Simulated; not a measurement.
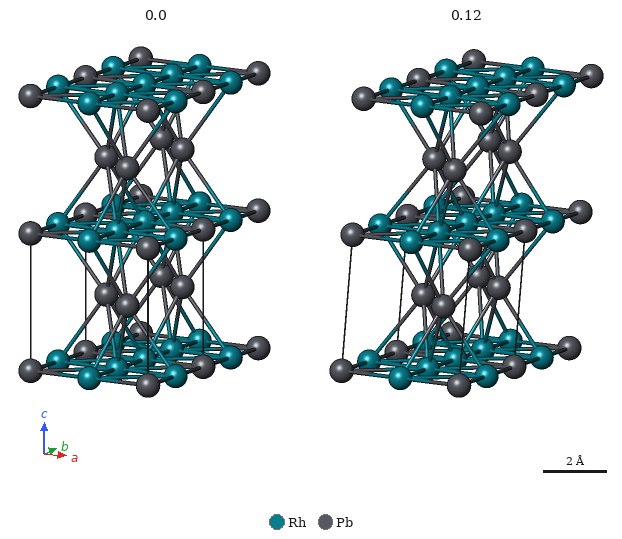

A crystal of RhPb (set up in P6/mmm), under shear of c along a (cell held, atoms relaxed), with energies (extrapolated to zero smearing) counted from the relaxed crystal, which is the row at zero. The picture shows the first and the last member. A ball-and-stick model of the cell of the calculation, repeated 1 × 2 × 2 with one cell outlined, seen slightly off an axis.

Computed with an electronic-structure code: DFT PBEsol, scalar-relativistic, plane waves, PAW. Settings: plane-wave cutoff 420 eV; k-point mesh 6 × 6 × 8; occupations gaussian; smearing width 0.1 eV; no spin polarisation; atoms relaxed in a fixed cell; force threshold 0.008 eV/Å.

```tsv
strain	energy (meV/atom)	a (Å)	c (Å)
0.0	0.00	5.663	4.443
0.02	?	?	?
0.04	5.07	5.663	4.446
0.06	11.51	5.663	4.451
0.08	20.60	5.663	4.457
0.12	46.35	5.663	4.475
```

Question: One row is withheld. What does the calculation give there?

Answer: A parabola through three neighbouring rows (0.0, 0.04, 0.06) gives, with Lagrange weights, (0.3333)(0.00) + (1.0000)(5.07) + (−0.3333)(11.51) = 1.23 meV/atom. The calculation gives 1.26 meV/atom (a = 5.663 Å, c = 4.444 Å). The estimate is 0.03 meV/atom too low. From the first member to the last: Pb–Rh 2.758 → 2.909 Å, Pb–Rh 2.758 → 2.636 Å.

The whole series:

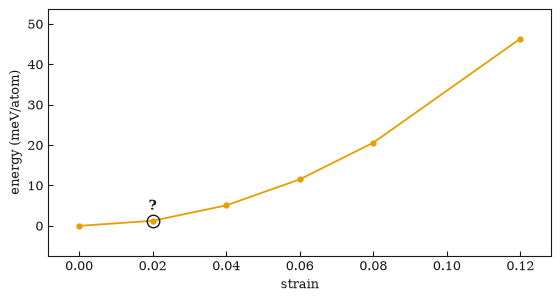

Whether another phase lies lower wasn't checked.

Wall-clock times with 6 atoms in the input, where recorded: PBEsol single point, 14 s; PBEsol relaxation (5 runs), 62 s to 2.7 min each. They ran on one thread of Arm Neoverse V1. Launch command: `dft run input.yaml --threads 1 --pin off --max-ram 2560MiB --backend cpu --events-out ev --progress --plain --runs-dir out`. Each time covers all that its run computed. The hosts were shared with other jobs. The program was a development build.
